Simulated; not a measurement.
System: Ga$_{7}$CuAs$_{8}$ (cell with a defect).

Input

```
crystal:
  lattice:
    - [0.0, 5.7453846531, -5.7453846531]
    - [5.7453846531, 5.7453846531, 0.0]
    - [5.7453846531, 0.0, -5.7453846531]
  atoms:
    - { symbol: Cu, position: [0.4923795198, 0.5018938633, -0.0086497671], spin: 2.0 }
    - { symbol: Ga, position: [0.5, 0.0, 0.0] }
    - { symbol: Ga, position: [1.0, 0.5, 0.0] }
    - { symbol: Ga, position: [1.0, 0.0, 0.0] }
    - { symbol: Ga, position: [0.5, 0.5, 0.5] }
    - { symbol: Ga, position: [0.5, 0.0, 0.5] }
    - { symbol: Ga, position: [1.0, 0.5, 0.5] }
    - { symbol: Ga, position: [1.0, 0.0, 0.5] }
    - { symbol: As, position: [0.3885534382, 0.3715320365, 0.3668310363] }
    - { symbol: As, position: [0.375, 0.875, 0.375] }
    - { symbol: As, position: [0.875, 0.375, 0.375] }
    - { symbol: As, position: [0.875, 0.875, 0.375] }
    - { symbol: As, position: [0.3691646492, 0.3760708824, 0.8782057955] }
    - { symbol: As, position: [0.3860080549, 0.873120355, 0.8758303816] }
    - { symbol: As, position: [0.8822898812, 0.3779419523, 0.8688710781] }
    - { symbol: As, position: [0.875, 0.875, 0.875] }
  host:
    lattice:
      - [0.0, 2.8726923266, 2.8726923266]
      - [2.8726923266, 0.0, 2.8726923266]
      - [2.8726923266, 2.8726923266, 0.0]
    atoms:
      - { symbol: Ga, position: [0.0, 0.0, 0.0] }
      - { symbol: As, position: [0.25, 0.25, 0.25] }
basis:
  ecutwfc: 420
  xc_grid: 2
kpoints:
  mp_grid: { grid: [3, 3, 3], shift: [0.0, 0.0, 0.0] }
hamiltonian:
  xc: pbe
scf:
  occupations: { method: gaussian, width: 0.02 }
output:
  forces: true
  stress: false
  eigenvalues: true
  populations: true
  charged_corrections: { defect_position: [0.5, 0.5, 0.0] }
  write_density: true
  write_potential: true
  elf: true
  volumetric_format: npy
magnetization:
  spin_polarized: true
relax:
  adjacent_minimum: "off"
  f_tol: 0.025
  max_steps: 45
```

Run with:

```sh
dft run input.yaml --threads 2 --pin off --max-ram 5120MiB --backend cpu --events-out ev --progress --plain --runs-dir out
```

The fields are those of the relaxed geometry.

The SCF solution may not be the lowest one; the program warned that a starting moment wasn't kept; spin-polarised, but the moments vanished.

These are results of DFT PBE, scalar-relativistic, plane waves, PAW, not measurements.

**What can the converged valence pseudo-density and electron localisation function tell about the bonding?**

Cu–As (2.40 Å): the density is about 0.47 e/Å³ at the midpoint; the ELF is about 0.50 at the midpoint.
Ga–As (2.50 Å): ρ at the midpoint is about 0.45 e/Å³; the ELF peaks at about 0.80 between the atoms.

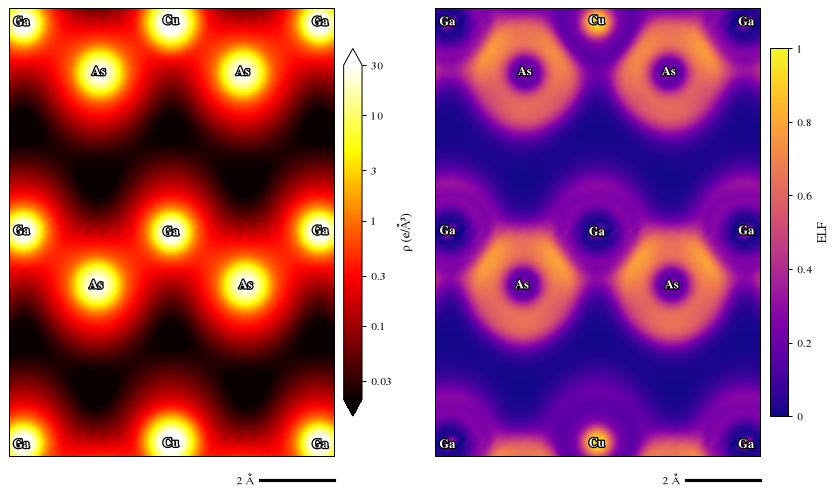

Computed valence pseudo-density and electron localisation function on the (11̄0) plane of the calculation cell, in this order. 

Cost: the PBE relaxation behind this (16 atoms in its input) took 21 min of wall time on 2 threads of Intel Xeon at 2.5 GHz (Skylake/Cascade Lake), with a peak memory of 1.7 GiB. The machine was shared, and the program was a development build.
